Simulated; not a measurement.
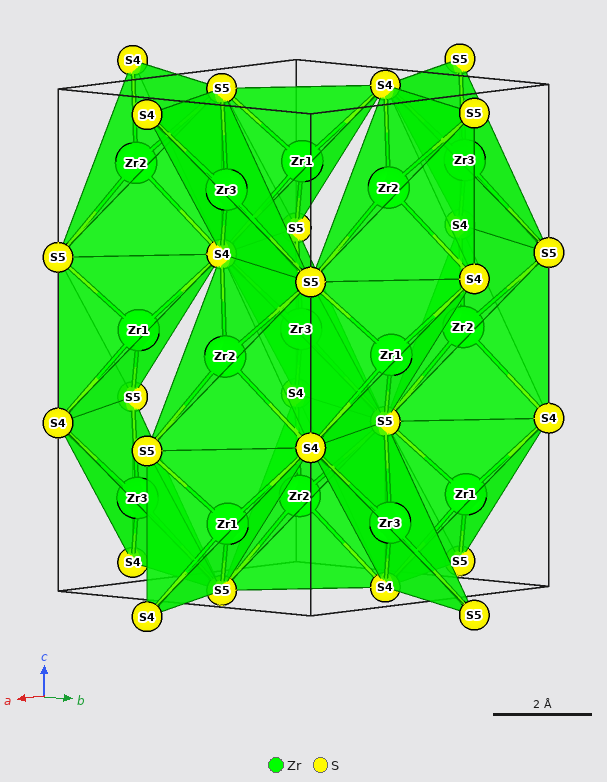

The structure as given in the input (polyhedral view of the cell 3 times as large as that of the calculation, set on its symmetry axes, seen at an oblique angle; polyhedra are completed across the faces of the cell; atoms are numbered from 1 in the order of the input).

## What a change does: single-point calculation on Zr₃S₂

System: Zr₃S₂ (R32, 5 atoms in the cell).
Method of run 1: DFT PBE, scalar-relativistic, plane waves, PAW, spin-polarised.

The structure comes from a database or a generator, so it may or may not be a known phase. Text and figures count atoms from 1; the logs count them from 0 in places.

**The input, run 1**
```yaml
crystal:
  lattice:
    - [2.90253806, 1.67578113, 3.48777318]
    - [-2.90253806, 1.67578113, 3.48777318]
    - [0.0, -3.35156226, 3.48777318]
  atoms:
    - { symbol: Zr, position: [0.161273, 0.838727, 0.5], spin: 1.0 }
    - { symbol: Zr, position: [0.5, 0.161273, 0.838727], spin: 1.0 }
    - { symbol: Zr, position: [0.838727, 0.5, 0.161273], spin: 1.0 }
    - { symbol: S, position: [0.334977, 0.334977, 0.334977] }
    - { symbol: S, position: [0.665023, 0.665023, 0.665023] }
basis:
  ecutwfc: 420
kpoints:
  mp_grid: { grid: [6, 6, 6] }
hamiltonian:
  xc: pbe
scf:
  occupations: { method: gaussian, width: 0.1 }
  lower_state_search: "off"
output:
  forces: true
  stress: true
  eigenvalues: true
  populations: true
magnetization:
  spin_polarized: true
```

Launched with:
```bash
dft run input.yaml --threads 1 --pin off --max-ram 2560MiB --backend cpu --events-out ev --progress --plain --runs-dir out
```

Hardware: 1 thread of Intel Xeon @ 2.70GHz, 189 GiB of memory available, shared host.

**Output, shortened to warnings, some set-up lines, iterations and results (run 1)**
```
WARN: the starting moments were not kept: the SCF closed with an absolute magnetisation of 7.4e-6 μB, where they sum to 3 μB in size (3 sites). That is at most 0.1 of that sum. Measured as dr2_m measures the in/out step, that magnetisation stands 2.3e-12 eV from none, at or under the dr2_threshold of 1.0e-7 eV: it is no larger than a step whose dr2_m would equal this threshold. The system may …
Basis set: ecut = 420 eV, 1949 PW (Γ), exchange–correlation on 72×72×72 points (8 copies of the dense FFT grid, shifted against one another)
Symmetry: 6 space group operations
k-points: 32 of 216 (time reversal used)
Initial density: superposition of atomic densities (chi_scale 0.1, normalization cell, long waves kept (reshape's long-wave potential 0.00 eV rms))
[...]
SCF iter   1: F=—  HF=-14361.365461 eV  |F-HF|=—  |Δ(HF+E_count)|=         —  Δρ=3.87e-2 (↑3.07e-2 ↓3.87e-2)  dr2=2.61e0  dr2_m=8.00e-1  M=0.550 μB ∫|m|=0.693 μB  β_m=0.30  …
SCF iter   2: F=—  HF=-14361.194912 eV  |F-HF|=—  |Δ(HF+E_count)|=   1.71e-1  Δρ=2.76e-2 (↑2.29e-2 ↓2.76e-2)  dr2=1.25e0  dr2_m=4.39e-1  M=0.393 μB ∫|m|=0.511 μB  β_m=0.30  …
SCF iter   3: F=—  HF=-14360.996654 eV  |F-HF|=—  |Δ(HF+E_count)|=   1.98e-1  Δρ=1.74e-2 (↑1.74e-2 ↓1.56e-2)  dr2=9.84e-2  dr2_m=2.38e-1  M=0.303 μB ∫|m|=0.391 μB  β_m=0.30  …
SCF iter   4: F=—  HF=-14361.029666 eV  |F-HF|=—  |Δ(HF+E_count)|=   3.30e-2  Δρ=1.24e-2 (↑1.24e-2 ↓1.13e-2)  dr2=1.67e-2  dr2_m=1.28e-1  M=0.241 μB ∫|m|=0.313 μB  β_m=0.30  …
SCF iter   5: F=—  HF=-14361.057500 eV  |F-HF|=—  |Δ(HF+E_count)|=   2.78e-2  Δρ=8.76e-3 (↑8.49e-3 ↓8.76e-3)  dr2=1.47e-3  dr2_m=6.89e-2  M=0.190 μB ∫|m|=0.250 μB  β_m=0.30  …
[... 5 lines ...]
SCF iter  11: F=—  HF=-14361.096950 eV  |F-HF|=—  |Δ(HF+E_count)|=   7.39e-5  Δρ=2.51e-5 (↑2.51e-5 ↓2.51e-5)  dr2=6.20e-9  dr2_m=5.88e-7  M=0.002 μB ∫|m|=0.004 μB  β_m=0.96  …
SCF iter  12: F=-14361.096954 eV  HF=-14361.096954 eV  |F-HF|=1.81e-8  |Δ(HF+E_count)|=   4.04e-6  Δρ=2.78e-6 (↑2.51e-6 ↓2.78e-6)  dr2=2.95e-9  dr2_m=5.95e-9  M=0.000 μB …
SCF iter  13: F=-14361.096954 eV  HF=-14361.096954 eV  |F-HF|=5.75e-10  |Δ(HF+E_count)|=   3.37e-8  Δρ=6.31e-7 (↑6.31e-7 ↓3.84e-7)  dr2=3.46e-10  dr2_m=1.90e-10  M=0.000 μB …
SCF iter  14: F=-14361.096954 eV  HF=-14361.096954 eV  |F-HF|=2.18e-11  |Δ(HF+E_count)|=   1.02e-9  Δρ=1.26e-7 (↑1.26e-7 ↓8.81e-8)  dr2=1.97e-11  dr2_m=7.44e-12  M=0.000 μB …
SCF 1 converged in 14 iterations: F = -14361.096954 eV  dr2 = 1.97e-11
SCF converged after 14 iterations
Magnetization: 0.0000 μB (24.0000 up, 24.0000 down)
Absolute magnetization: 0.0000 μB (∫|ρ↑−ρ↓|, with the PAW one-centre terms)
Spin contamination: 0.0000 ħ² per cell (⟨S²⟩ above its minimum at these occupations)
Per-site moments (μB) at R_I (Å): [(-4.8000713583390176e-8, 1.0745713143960247), (-4.800071351664645e-8, 1.0745713143960247), (-4.800071337892052e-8, 1.0745713143960247), (5.894352505698777e-8, 1.0745713143960247), (5.894352503976088e-8, 1.0745713143960247)]
Free energy (F): -14361.096954 eV
Harris-Foulkes:  -14361.096954 eV  (|F-HF|=2.18e-11)
Internal energy: -14361.085501 eV  (E = F + TS)
E sigma→0 (E₀):  -14361.091228 eV
Entropy (-TS):   -0.011453 eV (-2.291 meV/atom)
Fermi energy:    12.776693 eV
--- Per-component energies (eV) ---
  E_band       = -295.526988
  E_kinetic    = 1219.322292
  E_local      = -2257.902473  (includes V_loc(G=0)·N_el)
  E_nonlocal   = 295.333021
  E_hartree    = 725.331265
  E_xc         = -682.254440
  E_vxc        = -752.051161  (∫ρ·V_xc dr)
  E_paw        = -10062.732636  (= ΣΔE_a)
  E_vpaw       = -250.891315  (= ΣTr[D̂ρ^β])
  E_aug_tail   = 0.000078  (compensation charges beyond the density's cutoff)
  E_ewald      = -3598.182607
  E_smearing   = -0.011453  (= −TS)
  E_closure    = 0.000000  (closes the sum)
  Σ components = -14361.096954   (vs F -14361.096954, Δ=0.00e0)
--- Forces (eV/Å), atoms counted from 1 ---
  atom   1  Zr     0.05550200     0.00000000     0.00000000
  atom   2  Zr    -0.02775100     0.04806614     0.00000000
  atom   3  Zr    -0.02775100    -0.04806614     0.00000000
  atom   4  S      0.00000000    -0.00000000     0.01463857
  atom   5  S      0.00000000     0.00000000    -0.01463857
  max |Σ_I F_I| component: 4.44e-16 eV/Å
--- Stress (GPa, compression-positive) ---
       -0.984319       0.000000      -0.000000
        0.000000      -0.984319       0.000000
        0.000000       0.000000      -0.814391
  P = ⅓ Tr σ = -0.9277 GPa (-9.277 kbar)
--- Löwdin populations: 5 sites ---
  site symbol       q [e]    m [muB]
     0     Zr     11.7863     0.0000
     1     Zr     11.7863     0.0000
     2     Zr     11.7863     0.0000
     3      S      6.1051     0.0000
     4      S      6.1051     0.0000
  spilling = 0.008979 (of n_electrons = 48.000000)
```

For run 2 the input was changed thus:
```diff
-    - { symbol: Zr, position: [0.161273, 0.838727, 0.5], spin: 1.0 }
-    - { symbol: Zr, position: [0.5, 0.161273, 0.838727], spin: 1.0 }
-    - { symbol: Zr, position: [0.838727, 0.5, 0.161273], spin: 1.0 }
+    - { symbol: Zr, position: [0.161273, 0.838727, 0.5] }
+    - { symbol: Zr, position: [0.5, 0.161273, 0.838727] }
+    - { symbol: Zr, position: [0.838727, 0.5, 0.161273] }
-  populations: true
-magnetization:
-  spin_polarized: true
```

How does run 2 compare with run 1?

The energy is the same within 0.01 meV per atom. The SCF takes 7 iterations against 14. On the same kind of shared host run 2 took about 0.29 times as long. The two runs start from different initial densities, which also moves the count.

**Output, shortened to warnings, some set-up lines, iterations and results (run 2)**
```
Basis set: ecut = 420 eV, 1949 PW (Γ), exchange–correlation on 72×72×72 points (8 copies of the dense FFT grid, shifted against one another)
Symmetry: 6 space group operations
k-points: 32 of 216 (time reversal used)
Initial density: superposition of atomic densities (neutral atoms: chi_scale 0, normalization atom), corrected by the library's trained network
[...]
SCF iter   1: F=—  HF=-14361.105856 eV  |F-HF|=—  |Δ(HF+E_count)|=         —  Δρ=6.66e-3  dr2=5.79e-2  ethr=1.77e-3  ⟨swp⟩=4.7  Hψ=3792  notcnv=0
SCF iter   2: F=—  HF=-14361.097424 eV  |F-HF|=—  |Δ(HF+E_count)|=   8.43e-3  Δρ=3.74e-3  dr2=1.75e-2  ethr=1.21e-4  ⟨swp⟩=1.0  Hψ=1184  notcnv=0
SCF iter   3: F=—  HF=-14361.096971 eV  |F-HF|=—  |Δ(HF+E_count)|=   4.53e-4  Δρ=7.84e-4  dr2=9.11e-4  ethr=3.64e-5  ⟨swp⟩=2.0  Hψ=1243  notcnv=0
SCF iter   4: F=—  HF=-14361.096992 eV  |F-HF|=—  |Δ(HF+E_count)|=   2.09e-5  Δρ=1.65e-4  dr2=3.21e-5  ethr=1.90e-6  ⟨swp⟩=2.1  Hψ=1241  notcnv=0
SCF iter   5: F=—  HF=-14361.096954 eV  |F-HF|=—  |Δ(HF+E_count)|=   3.86e-5  Δρ=3.37e-5  dr2=1.50e-6  ethr=6.69e-8  ⟨swp⟩=2.0  Hψ=1270  notcnv=0
SCF iter   6: F=—  HF=-14361.096954 eV  |F-HF|=—  |Δ(HF+E_count)|=   2.62e-7  Δρ=9.68e-6  dr2=1.59e-7  ethr=3.13e-9  ⟨swp⟩=2.3  Hψ=1620  notcnv=0
SCF iter   7: F=-14361.096954 eV  HF=-14361.096954 eV  |F-HF|=3.62e-10  |Δ(HF+E_count)|=   2.38e-9  Δρ=2.07e-6  dr2=5.18e-9  ethr=2.08e-10  ⟨swp⟩=5.5  Hψ=3322  notcnv=0
SCF 1 converged in 7 iterations: F = -14361.096954 eV  dr2 = 5.18e-9
SCF converged after 7 iterations
Free energy (F): -14361.096954 eV
Harris-Foulkes:  -14361.096954 eV  (|F-HF|=3.62e-10)
Internal energy: -14361.085501 eV  (E = F + TS)
E sigma→0 (E₀):  -14361.091228 eV
Entropy (-TS):   -0.011453 eV (-2.291 meV/atom)
Fermi energy:    12.776685 eV
--- Per-component energies (eV) ---
  E_band       = -295.527336
  E_kinetic    = 1219.322352
  E_local      = -2257.902764  (includes V_loc(G=0)·N_el)
  E_nonlocal   = 295.333031
  E_hartree    = 725.331506
  E_xc         = -682.254478
  E_vxc        = -752.051210  (∫ρ·V_xc dr)
  E_paw        = -10062.732619  (= ΣΔE_a)
  E_vpaw       = -250.891399  (= ΣTr[D̂ρ^β])
  E_aug_tail   = 0.000078  (compensation charges beyond the density's cutoff)
  E_ewald      = -3598.182607
  E_smearing   = -0.011453  (= −TS)
  E_closure    = -0.000000  (closes the sum)
  Σ components = -14361.096954   (vs F -14361.096954, Δ=0.00e0)
--- Forces (eV/Å), atoms counted from 1 ---
  atom   1  Zr     0.05550399    -0.00000000     0.00000000
  atom   2  Zr    -0.02775199     0.04806786     0.00000000
  atom   3  Zr    -0.02775199    -0.04806786     0.00000000
  atom   4  S      0.00000000     0.00000000     0.01463115
  atom   5  S      0.00000000    -0.00000000    -0.01463115
  max |Σ_I F_I| component: 4.09e-16 eV/Å
--- Stress (GPa, compression-positive) ---
       -0.984419       0.000000       0.000000
        0.000000      -0.984419       0.000000
        0.000000       0.000000      -0.814350
  P = ⅓ Tr σ = -0.9277 GPa (-9.277 kbar)
```

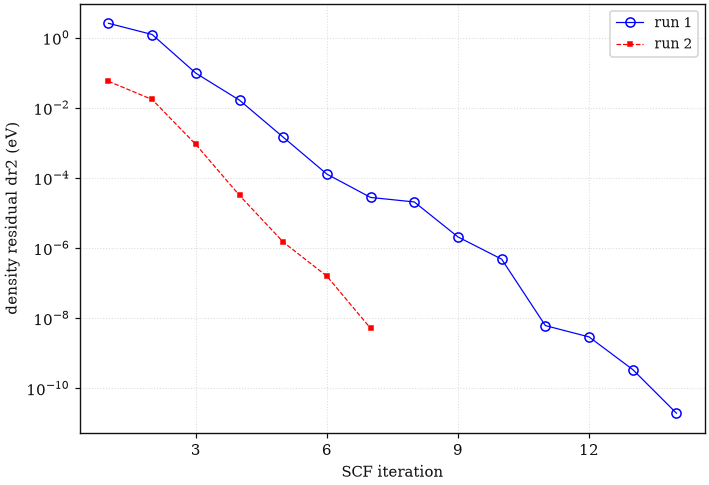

Convergence of the two runs: density residual dr2 against the SCF iteration. Run 1 takes 14 iterations in all, and run 2 takes 7.

**The two runs side by side**

```tsv
quantity	run 1	run 2
outcome	converged	converged
free energy per atom (eV)	−2872.2194	−2872.2194
energy per atom, smearing taken to zero (eV)	−2872.2182	−2872.2182
gap on the mesh (eV)	0.00	0.00
net moment of the cell (μB)	0.00	–
absolute moment of the cell (μB)	0.00	–
pressure (GPa)	−0.93	−0.93
largest force (eV/Å)	0.056	0.056
SCF iterations	14	7
irreducible k-points	32	32
plane waves at Γ	1949	1949
wall time (shared host)	32 s	9.4 s
```

For run 1: Warnings: starting moments were lost or changed.
